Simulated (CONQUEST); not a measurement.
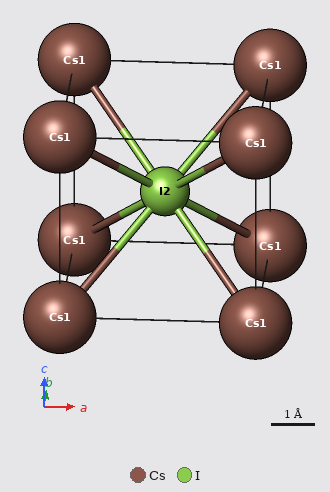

Fig. 1: The structure (ball-and-stick view of the cell of the calculation, seen at an oblique angle; atoms are numbered from 1 in the order of the input). Near neighbours in the crystal (not all of them lie inside the picture): Cs has 8 I at 3.95 Å; I has 8 Cs at 3.95 Å.

**CsI: density-of-states run**

CsI (Pm-3m, 2 atoms in the cell), computed with Kohn-Sham DFT of a periodic cell, BLYP, PseudoDojo NC PBE, no spin polarisation (CONQUEST 1.3).

The structure derives from an entry of the Crystallography Open Database.

The input
```
IO.Title CsI
IO.Coordinates coords.dat
IO.FractionalAtomicCoords T
IO.Iprint 2
IO.Iprint_init 1
General.NumberOfSpecies 2
General.PseudopotentialType hamann
General.FunctionalType -106131
General.DifferentFunctional T
AtomMove.TypeOfRun static
AtomMove.FullStress T
Grid.GridCutoff 100
DM.SolutionMethod diagon
Diag.MPMesh T
Diag.GammaCentred T
Diag.MPMeshX 6
Diag.MPMeshY 6
Diag.MPMeshZ 6
Diag.kT 0.00036749
minE.SCTolerance 1e-6
SC.MaxIters 100
IO.AtomChargeOutput T
General.NeutralAtom F
IO.writeDOS T
IO.write_proj_DOS T
IO.DumpChargeDensity T
IO.DumpTotPot T
%block ChemicalSpeciesLabel
1 132.910 Cs
2 126.900 I
%endblock
```

Command:
```bash
Conquest, then PostProcessCQ with the Process lines added to Conquest_input
```

What the program printed
```
Simulation cell dimensions:     8.6298 a0 x     8.6298 a0 x     8.6298 a0

      Atomic coordinates (a0)
         Atom         X         Y         Z  Species
            1    0.0000    0.0000    0.0000        1
            2    4.3149    4.3149    4.3149        2

         Monkhorst-Pack mesh:   6 x   6 x   6 gamma-centred
        This calculation includes non-local pseudopotentials,
         with a maximum core radius of     12.36898661

    Job title: CsI
    Job to be run: static calculation

    Ground state search:
      Support functions represented with PAO basis
      1:1 PAO to SF mapping
      Non-spin-polarised electrons
      Solving for the K matrix using diagonalisation
      Using Fermi-Dirac smearing

    Integration grid size:     40 x   40 x   40

    Integration grid spacing:  0.216 a0 x 0.216 a0 x 0.216 a0

    Number of species:  2
    --------------------------------------------------------
    |   #  mass (au)  Charge (e)  SF Rad (a0)  NSF  Label  |
    --------------------------------------------------------
    |   1    132.910       9.000       12.729   13  Cs     |
    |   2    126.900       7.000        6.904    9  I      |
    --------------------------------------------------------
          SCF tolerance:                 0.00000100
          SCF iterations:               100

    LibXC version:  6. 2. 2
    Using the GGA functional Becke 88
    Using the GGA functional Lee, Yang & Parr

           radial cut-off to be used is taken to be max PAO cut-off radius for this species:   12.368987

           greatest ang. mom. for making density from PAOs:  2

           radial cut-off to be used is taken to be max PAO cut-off radius for this species:    6.503269

           greatest ang. mom. for making density from PAOs:  2
    Minimum blocs/proc is     1000. Maximum blocs/proc is     1000

         edge lengths of orthorhombic supercell:    8.629812    8.629812    8.629812 a.u.

         set_ewald: cartesian components of real-cell primitive translations vectors:

         vector no:  1:    8.629812    0.000000    0.000000
         vector no:  2:    0.000000    8.629812    0.000000
         vector no:  3:    0.000000    0.000000    8.629812

         volume of real-space cell:         642.693708

         const_zeta_0:  0.142859067326E+01 const_zeta_1:  0.285718134653E+01
         const_phi_0:  0.506240020183E+01 const_phi_1:  0.502805352131E+01
         total charge:  0.160000000000E+02 mean-square charge:  0.650000000000E+02
         mean number density:  0.311190225396E-02 mean interparticle distance:  0.424908234763E+01

         cartesian components of reciprocal-space primitive vectors:

         basis vector no:  1:    0.728079    0.000000    0.000000
         basis vector no:  2:    0.000000    0.728079    0.000000
         basis vector no:  3:    0.000000    0.000000    0.728079

         radius of sphere inscribed in real-space cell:    4.314906

         no. of atoms in cell:    2

         lower bound on inter-particle separation:    4.314906

         run_mode:  0
 Ewald gamma:  0.535114954994E-01
 Ewald real_space cutoff distance:  0.218814067877E+02
 Ewald recip-space cutoff wavevector:  0.232639077300E+01

         set_ewald: Ewald Gaussian self-energy: -0.169664882315E+02 Ewald net-charge energy: -0.116925357212E+02

         integer limits for recip-space covering set:    3    3    3

         nos of partitions in cell edges:    2    2    2

         partition cell vectors:

         partition cell vector no:    1       4.314906    0.000000    0.000000
         partition cell vector no:    2       0.000000    4.314906    0.000000
         partition cell vector no:    3       0.000000    0.000000    4.314906

         diameter of sphere circumscribed round partition cell:    7.473637

        +++ ng_cover:      2744
        +++ ncoverx, y, z:      14      14      14
        +++ nspanlx, y, z:       6       6       6
        +++ nx_origin, y, z:       1       1       1
    set_atom_dens: In set_atomic_density, electrons :      16.000000000000
 matrix_size & matrix_size_padH =           22          22

         ++++++ Ewald real-space energy:  0.119636274075E+01

         Ewald total energy: -0.272249609022E+02
    new_SC_potl: Starting.  Tolerance:  0.10000E-05

    PulayMixSC: Starting Pulay mixing, A_up =  0.500 A_dn =  0.500
    PulayMixSC: Spin non-polarised calculation.
          Harris-Foulkes Energy            :       -36.238087415470275 Ha
          (TS=0 as O(N) or entropic contribution is negligible)
          DFT Total Energy                 :       -36.228455118143096 Ha
          Total number of electrons        :        16.000000000000394
    PulayMixSC: Pulay iteration     1 residual:              0.16003E-02
          Harris-Foulkes Energy            :       -36.232666753178492 Ha
          (TS=0 as O(N) or entropic contribution is negligible)
          DFT Total Energy                 :       -36.232528440853955 Ha
          Total number of electrons        :        16.000005528952975
    PulayMixSC: Pulay iteration     2 residual:              0.45128E-03
          Harris-Foulkes Energy            :       -36.232595276780799 Ha
          (TS=0 as O(N) or entropic contribution is negligible)
          DFT Total Energy                 :       -36.232603410157921 Ha
          Total number of electrons        :        16.000009616306869
    PulayMixSC: Pulay iteration     3 residual:              0.21283E-03
          Harris-Foulkes Energy            :       -36.232606438345854 Ha
          (TS=0 as O(N) or entropic contribution is negligible)
          DFT Total Energy                 :       -36.232606015872960 Ha
          Total number of electrons        :        16.000013646350542
    PulayMixSC: Pulay iteration     4 residual:              0.20892E-04
          Harris-Foulkes Energy            :       -36.232606184207157 Ha
          (TS=0 as O(N) or entropic contribution is negligible)
          DFT Total Energy                 :       -36.232606113354514 Ha
          Total number of electrons        :        16.000014310109798
    PulayMixSC: Pulay iteration     5 residual:              0.49354E-05
          Harris-Foulkes Energy            :       -36.232606144460505 Ha
          (TS=0 as O(N) or entropic contribution is negligible)
          DFT Total Energy                 :       -36.232606144021048 Ha
          Total number of electrons        :        16.000014215499196
    PulayMixSC: Pulay iteration     6 residual:              0.50698E-06
    PulayMixSC: Reached SCF tolerance of  0.50698E-06 after      6 iterations
      | Number of electrons      =        16.000014
      |* band energy as 2Tr[K.H] =       -11.410536509214145 Ha
      |  ion-ion energy          =       -27.224960902173873 Ha
      |  Ha correction           =        -4.041337093097879 Ha
      |  XC correction           =        -3.026599524203125 Ha
      |* Harris-Foulkes energy   =       -36.232606144460505 Ha
      |* DFT total energy        =       -36.232606144021048 Ha
      |  estimated accuracy      =        -0.000000000439456 Ha
    get_E_and_F: Change in energy during last step of electronic optimisation:  0.39747E-07

    BIBLIOGRAPHY: Please consider citing the following references in the conquest.bib file

    CONQUEST:         Bowler2002pt, Miyazaki2004, Nakata2020
    Basis:            Bowler2019
    DM:               Bowler:2006xr
    Pseudopotentials: Hamann2013, Bowler2019
    XC references from LibXC:
      C. Lee, W. Yang, and R. G. Parr.,  Phys. Rev. B 37, 785 (1988)

    Warnings written to file Conquest_warnings; please check
```

File PostProcessCQ.log
```
CONQUEST charge density conversion and STM image simulation

D. R. Bowler (UCL) and A. Nakata (NIMS)

  Creating projected density of states (pDOS); also generating DOS

  Calculating density of states (DOS)
    Reading k-points from eigenvalues file, not setting from input file
    Fermi level:     -0.36328 Ha   (=    -9.885 eV)
  Reading bands between   -0.100E+13Ha and    0.100E+13Ha
  Bands     1 to    22 were written out by CONQUEST
  DOS lower limit set by user:     -1.16330 Ha
  DOS upper limit set by user:      0.13670 Ha
  Sigma set by user:     0.003000 Ha
  Dividing DOS into   401 bins of width     0.003310 Ha
 iDOS_low is   0.99999999980000198
  DOS between      -1.175 Ha and Ef integrates to       14.000 electrons
  DOS between      -1.175 Ha and       0.149 Ha integrates to       36.825 electrons

  Calculating projected density of states (DOS)
    Resolving in l
    Producing pDOS for all atoms in cell
  Opening block file: hilbert_make_blk.dat
  Original run on        1 processors
  Results of integrating pDOS between      -1.175 and       0.149 Ha (electrons per atom).
       Atom       Total        l=0        l=1        l=2
          1       6.706      0.229      6.055      0.422
          2       7.294      1.936      5.334      0.024
  Integrated pDOS:      14.000 electrons
```

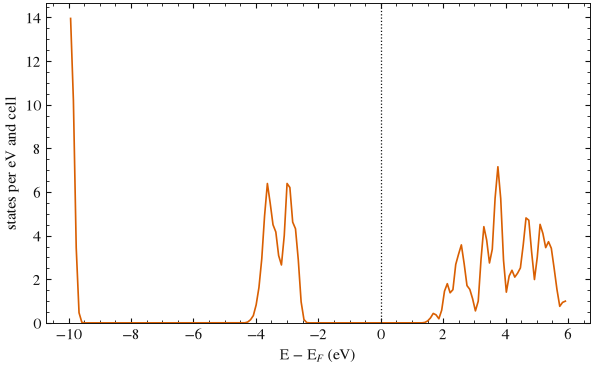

Fig. 2: Density of states from the levels on the mesh of the run, whose fine structure reflects that mesh, with energies from the Fermi level of the run. At the top of the window the curve may fall because the computed bands end.

Results in brief

```csv
quantity,value
outcome,converged
space group (tolerance 0.01 Å),Pm-3m (221)
electrons treated,16
free energy,−985.9394 eV
Fermi energy of the self-consistent step,−9.885 eV
gap on the k-point mesh,4.13 eV
hardware,"1 thread of Intel Xeon (Granite Rapids), 64 GiB of memory available, shared host"
wall time,15 s
peak memory,0.39 GiB
```

Settings noted for this run: General.NeutralAtom set to F. Further notes kept with the run: read_and_write: Functional in input file differs to pseudopotential but proceeding: -106131 101. Points of doubt noted for this run: potential of other functional; small atomic basis.
